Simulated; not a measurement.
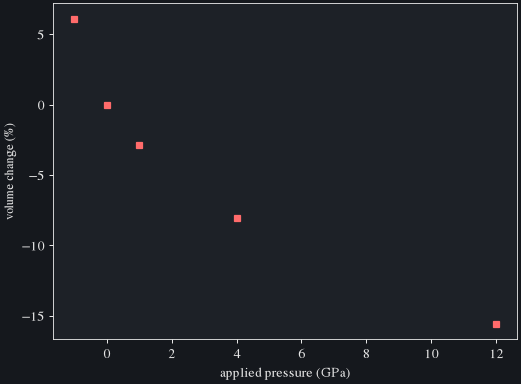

Plotted: volume change against applied pressure for TaSeS, space group P3m1 (No. 156).

Cell as given: a = 3.375 Å, b = 3.375 Å, c = 6.097 Å, α = 90.00°, β = 90.00°, γ = 120.00°; 3 atoms.

Calculation: volume, enthalpy and cell of a crystal along a series of hydrostatic pressures at zero temperature, keeping its symmetry; changes are against the given cell; the k mesh follows the cell and the gap; plane waves with PAW datasets, Γ-centred k mesh. Level: PBEsol, no spin polarisation.

wave cutoff 420 eV; occupations Gaussian; k mesh at zero pressure 15×15×8; smearing width at zero pressure 0.1 eV.

**Read off the course of the volume change.**

It falls from 6.10 % at applied pressure −1 GPa to −15.58 % at 12 GPa.

**Is there a gap?**

No, the levels on the k mesh show a metal at every point.

Caveats: no spin polarisation, a magnetic state may lie lower; odd electron count without spin.

The computed values:

```
applied pressure (GPa)  volume change (%)
                    -1               6.10
                     0               0.00
                     1              -2.87
                     4              -8.06
                    12             -15.58
```

Time and hardware: 5 timed runs behind this (inputs of 3 atoms) needed 1.7 to 5.1 min of wall time each (median 2.1 min), on one thread of Intel Xeon at 2.5 GHz (Skylake/Cascade Lake), where recorded. Of these: PBEsol cell relaxation, 5.1 min. Some hosts were shared, and the program was a development build.
